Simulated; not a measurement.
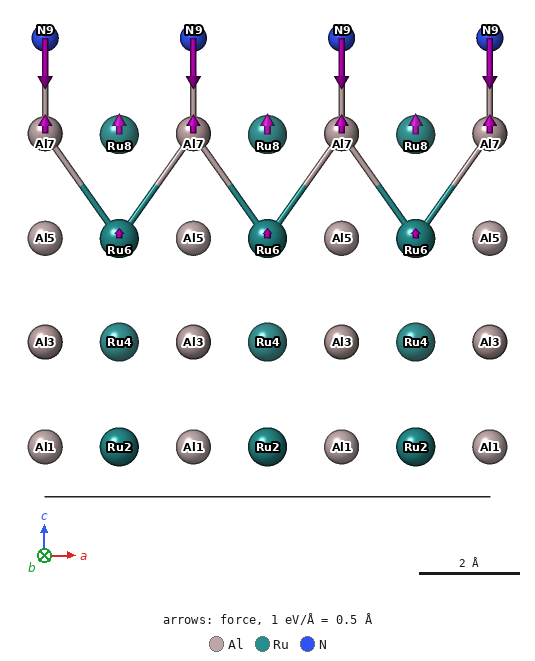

Starting geometry of a slab of composition Al₄Ru₄N (cut from the Pm-3m phase) with the computed forces as purple arrows. Style: ball-and-stick. Shown: the 3 × 1 repeat of the cell, outlined in the plane, without the vacuum, along the b axis.

Case: N put at a top Al site. The slab is the (1 1 0) face of AlRu with N on it. 4 atoms are held fixed.

The calculation used an electronic-structure code, DFT PBEsol, scalar-relativistic, plane waves, PAW.

Input
```yaml
crystal:
  lattice:
    - [2.9764078218, 0.0, 0.0]
    - [0.0, 4.2092763087, 0.0]
    - [0.0, 0.0, 25.313914463]
  atoms:
    - { symbol: Al, position: [0.0, 0.5, 0.3357837056] }
    - { symbol: Ru, position: [0.5, 0.0, 0.3357837056] }
    - { symbol: Al, position: [0.0, 0.0, 0.4189252583] }
    - { symbol: Ru, position: [0.5, 0.5, 0.4189252583] }
    - { symbol: Al, position: [0.0, 0.5, 0.5012355813] }
    - { symbol: Ru, position: [0.5, 0.0, 0.5010668877] }
    - { symbol: Al, position: [0.0, 0.0, 0.5842351086] }
    - { symbol: Ru, position: [0.5, 0.5, 0.5835054401] }
    - { symbol: "N", position: [0.0, 0.0, 0.6600827221] }
basis:
  ecutwfc: 420
kpoints:
  mp_grid: { grid: [10, 7, 1] }
hamiltonian:
  xc: pbesol
scf:
  occupations: { method: gaussian, width: 0.1 }
output:
  forces: true
  eigenvalues: true
  write_density: true
  write_potential: true
  elf: true
  volumetric_format: npy
relax:
  adjacent_minimum: "off"
  f_tol: 0.03
  max_steps: 70
  constraints: [{ sites: [0, 1, 2, 3] }]
efield:
  axis: 3
  dipole_correction: true
  ramp_width: 0.04
```

Run as
```bash
dft run input.yaml --threads 2 --pin off --max-ram 5120MiB --backend cpu --events-out ev --progress --plain --runs-dir out
```

**Is this structure relaxed? If not, where do the atoms go?**

It isn't relaxed: the largest force vector, on N9, is 2.08 eV/Å. The final displacements follow the starting forces only in part (cosine between the two patterns 0.64). The energy falls by 0.423 eV per cell of the calculation in 4 accepted moves (5 points after the start). The largest force component left free by the constraints goes from 2.1 to 0.02 eV/Å. 1 step only repeated the SCF at the same geometry. The largest move is that of N9, 0.36 Å along the normal (−c). Largest moves by element: N 0.36 Å, Al 0.22 Å, Ru 0.21 Å. The cell doesn't change. Among the contacts that change: Ru6–Al7 2.578 → 2.429 Å, Al7–N9 1.920 → 1.781 Å, Al5–Ru8 2.560 → 2.666 Å, Ru4–Al5 2.560 → 2.628 Å. Among the angles between lasting bonds that change: Al7–Ru6–Al7 70.5° → 75.6°, Ru6–Al7–Ru6 70.5° → 75.6°, Ru6–Al7–N9 144.7° → 142.2°. The run took 2.5 min on 2 threads of Intel(R) Xeon(R) Platinum 8259CL CPU @ 2.50GHz (Skylake/Cascade Lake), on a shared host, peak memory 0.72 GiB.

Limits of the set-up: the cell has an odd number of electrons but was run without spin polarisation; the periodic images lie only 3.0 Å apart, so the values are limited by the cell's size.
